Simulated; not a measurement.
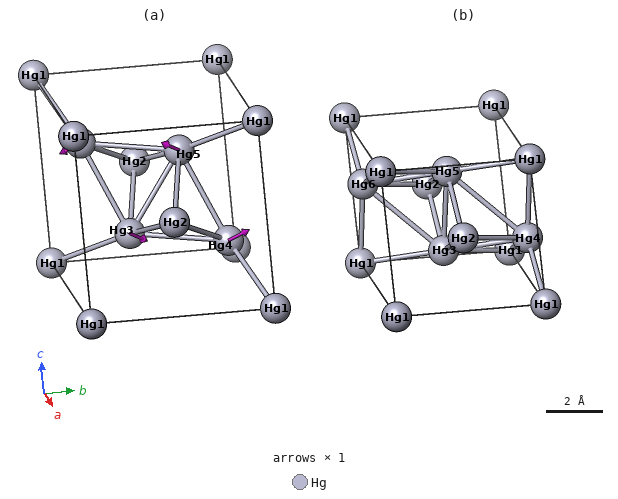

The structure of a crystal of Hg (set up in P2_1/c) before (left) and after (right) a relaxation, at one scale. The purple arrows give the displacements (the part carried along by the change of the cell is left out), at their true length.

Style: ball-and-stick. Shown: the cell of the calculation, from a free direction.

Method: DFT PBE+D3(BJ), scalar-relativistic, plane waves, PAW. (plane-wave cutoff 420 eV; k-point mesh 6 × 4 × 6; occupations gaussian; smearing width 0.02 eV; no spin polarisation; cell and atoms relaxed; force threshold 0.005 eV/Å; at most 80 steps)

Question: Describe what moved and what it gained.

Answer: The run was cut off at its time limit before the relaxation converged, so the last structure is only a point on the way. The largest moves relative to the cell, 0.92 Å, are those of Hg3, Hg4, Hg5 and Hg6. Hg6 goes along [−2 −3 −2]. Cell: a 6.316 → 5.678 Å (−10.1 %), b 6.865 → 5.569 Å (−18.9 %), c 6.858 → 5.333 Å (−22.2 %), β 114.4° → 117.6°. Volume −44.8 %. Some distances before and after: Hg3–Hg5 5.441 → 3.357 Å, Hg1–Hg3 5.078 → 3.281 Å, Hg1–Hg4 4.901 → 3.159 Å, Hg3–Hg5 (another image) 4.544 → 3.137 Å. The space group stays P2_1/c (No. 14). After 11 accepted moves (12 points after the start) the energy has fallen by 1.215 eV per cell of the calculation. Largest force component: 0.023 eV/Å at the start, 0.021 eV/Å at the end. The pressure goes from −1.32 to 0.23 GPa. The line search rejected the trial step at point 8 of the run, counted from 0.

The PBE+D3(BJ) cell relaxation behind this (6 atoms in its input) was stopped at its time limit after 24 min of wall time on one thread (processor not recorded). Launch command: `dft run input.yaml --threads 1 --pin off --max-ram 2560MiB --backend cpu --events-out ev --progress --plain --runs-dir out`. The program was a development build.
